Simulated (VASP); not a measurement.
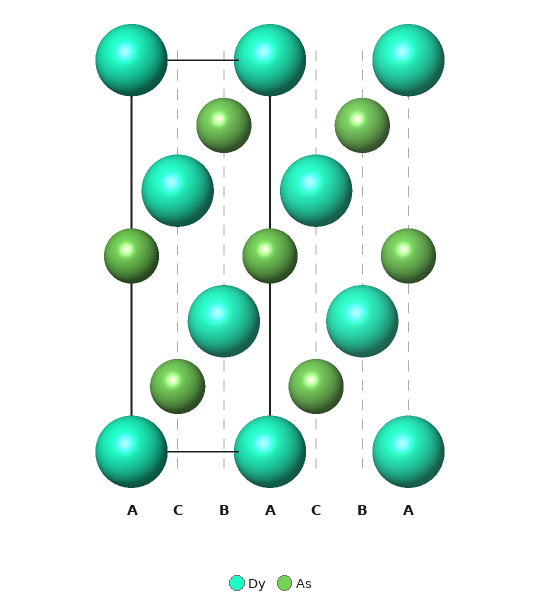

The picture looks along a close-packed row of the hexagonal mesh; [111] points upwards. The dashed lines mark the three columns A (0, 0), B (1/3, 2/3) and C (2/3, 1/3). The box is the hexagonal cell of the face-centred cubic lattice. The sequence starts with the first layer at or above the cell's origin.

System DyAs; source of the atomic positions: coordinates from a relaxation with VASP Kohn-Sham DFT of a periodic cell, r2SCAN with D3(BJ), VASP PAW PBE potentials, recommended in VASP 6.6.1.

### List the layers of one repeat.

Dy(A) – As(C) – Dy(B) – As(A) – Dy(C) – As(B) (six layers in 10.03 Å).

### How are the As layers alone stacked?

As layers alone: CAB, the cubic close-packed type.

### Which positions between or in the As layers do the other atoms fill?

Dy: three octahedral sites (per hexagonal cell).

Heights of the layers:

```tsv
layer	atoms (column)	height (Å)	to next (Å)
1	Dy(A)	0.00	1.67
2	As(C)	1.67	1.67
3	Dy(B)	3.34	1.67
4	As(A)	5.02	1.67
5	Dy(C)	6.69	1.67
6	As(B)	8.36	1.67
```

Timing: the r2SCAN+D3(BJ) cell relaxation behind this (2 atoms in its input) took 15 min on one MPI rank of Intel Xeon Platinum 8488C (Sapphire Rapids). Launch command: `mpirun -np 1 vasp_std > vasp.out`. The host was shared with other jobs, which can slow a run.
